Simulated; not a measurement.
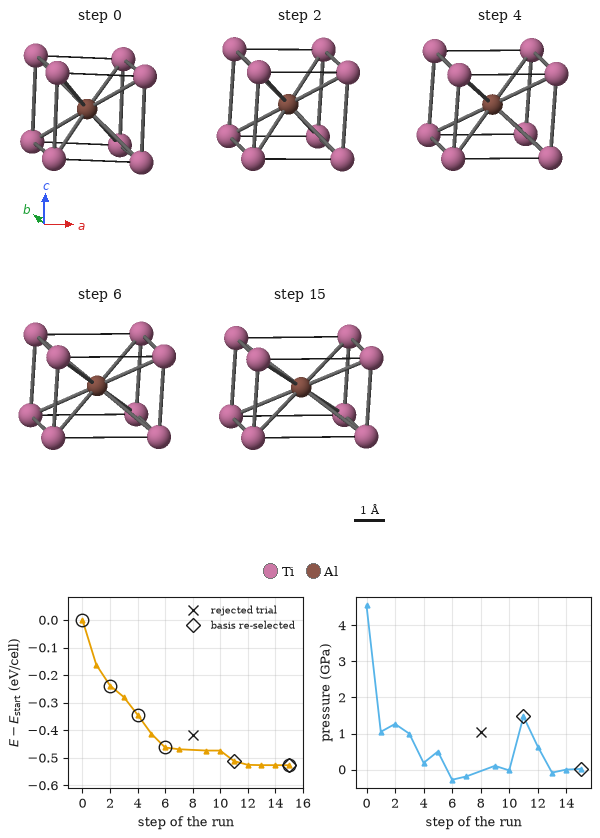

Frames of a relaxation of crystalline TiAl (set up in P1), marked on the history of the run. The picture is a ball-and-stick view of the cell of the calculation, seen slightly off an axis.

Case: all atoms moved at random, sigma 0.02 Å for each component, cell strained at random, sigma 0.06; relaxed back.

Level of theory: DFT PBEsol, scalar-relativistic, plane waves, PAW.

Input file:
```yaml
crystal:
  lattice:
    - [3.2050459963, 0.168853387, -0.1893544545]
    - [0.168853387, 3.1521663694, -0.25276627]
    - [-0.1893544545, -0.25276627, 3.1374707495]
  atoms:
    - { symbol: Ti, position: [0.0079856016, -0.0017263393, 0.000656467] }
    - { symbol: Al, position: [0.4920143984, 0.5017263393, 0.499343533] }
basis:
  ecutwfc: 420
kpoints:
  mp_grid: { grid: [10, 10, 10] }
hamiltonian:
  xc: pbesol
scf:
  occupations: { method: gaussian, width: 0.15 }
output:
  forces: true
  stress: true
  eigenvalues: true
relax:
  adjacent_minimum: "off"
  f_tol: 0.01
  max_steps: 80
  cell: { stress_tol: 0.1 }
```

Run as
```bash
dft run input.yaml --threads 2 --pin off --max-ram 5120MiB --backend cpu --events-out ev --progress --plain --runs-dir out
```

Describe the path.

The energy falls by 0.527 eV per cell of the calculation in 12 accepted moves (15 points after the start). The largest force component goes from 0.44 to under 0.0001 eV/Å. The pressure goes from 4.55 to 0.02 GPa. The line search rejected the trial step at point 8 of the run, counted from 0. The SCF was repeated twice at an unchanged geometry on a basis and grid sized afresh for the cell, which shifted the energy by 37.9 meV per cell of the calculation at most. The largest moves relative to the cell, 0.033 Å, are those of Ti1 and Al2. Ti1 goes along [−3 1 0]. Largest moves by element: Ti 0.033 Å, Al 0.033 Å. The drawn cell changes as follows: a 3.215 → 4.048 Å (+25.9 %), b 3.167 → 2.792 Å (−11.8 %), c 3.153 → 2.792 Å (−11.5 %), α 99.3° → 90.0°, β 97.0° → 90.0°, γ 83.7° → 90.0°; the volume changes by +0.8 %. Some distances before and after: Ti1–Ti1 3.167 → 2.792 Å, Al2–Al2 3.167 → 2.792 Å, Ti1–Al2 3.117 → 2.828 Å, Ti1–Al2 (another image) 2.563 → 2.827 Å. Within 0.06 Å the space group is Cm at the start and P4/mmm at the end; at a tighter tolerance it can be lower. Cost: 2.5 min on 2 threads of Arm Neoverse V2, on a shared host, peak memory 0.54 GiB. Energy changes below include the shifts from bases selected anew. From step 0 to 2: Ti and Al atoms move most (0.03 Å), volume −0.5 %, energy −0.238 eV per cell of the calculation. From step 2 to 4: volume +0.7 %, energy −0.106 eV per cell of the calculation. From step 4 to 6: volume −0.2 %, energy −0.119 eV per cell of the calculation. From step 6 to 15: volume +0.7 %, energy −64.3 meV per cell of the calculation.
